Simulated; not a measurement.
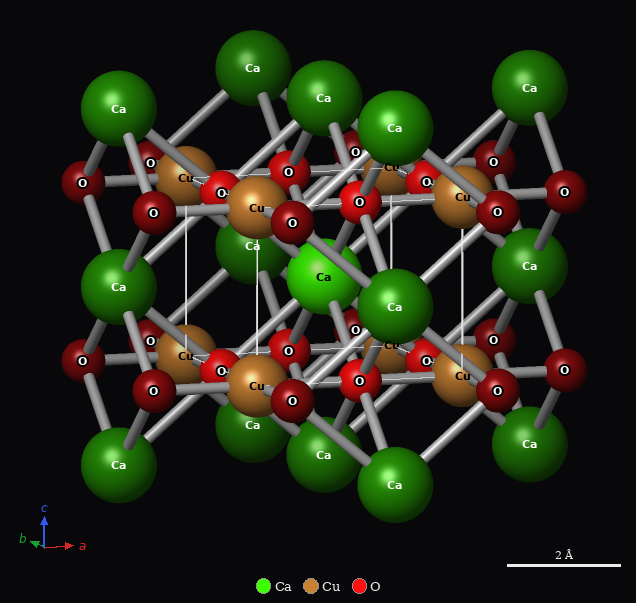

View slightly off an axis, drawn as a ball-and-stick model. Lines trace the edges of the simulation cell. Bonded atoms from the next cells complete the picture, in fainter colours.

```xyz
4
Lattice="3.8730 0.0000 0.0000 0.0000 3.8730 0.0000 0.0000 0.0000 3.2111" Properties=species:S:1:pos:R:3 pbc="T T T"
Ca    1.9365    1.9365    1.6056
Cu    3.8730    0.0000    0.0000
O     3.8730    1.9365    0.0000
O     1.9365    3.8730    3.2111
```

Run with DFT PBE, scalar-relativistic, plane waves, PAW and these settings: an energy cutoff of 420 eV, k-point mesh 12×12×14, Gaussian smearing of 0.1 eV, no spin polarisation.

Question: How are the electrons shared out in a Bader analysis?

Answer: Ca +1.54 e; Cu +0.90 e; O -1.22 e.

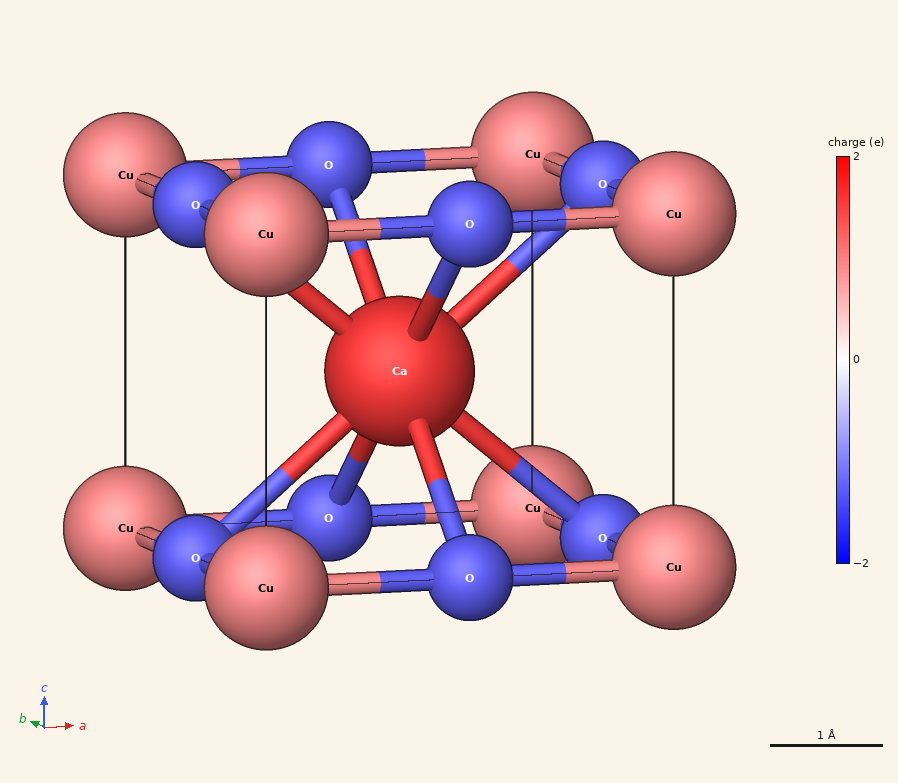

The atoms coloured by those charges.

The structure was taken from an entry, possibly a prediction, of the Crystallography Open Database. Earlier steps of the study may have refined or changed the cell and positions. A calculation with the program used it as input.

The PBE single point behind this (4 atoms in its input) took 38 s on one thread (processor not recorded). The command was `dft run input.yaml --threads 1 --pin off --max-ram 2560MiB --backend cpu --events-out ev --progress --plain --runs-dir out`. The program was a development build.
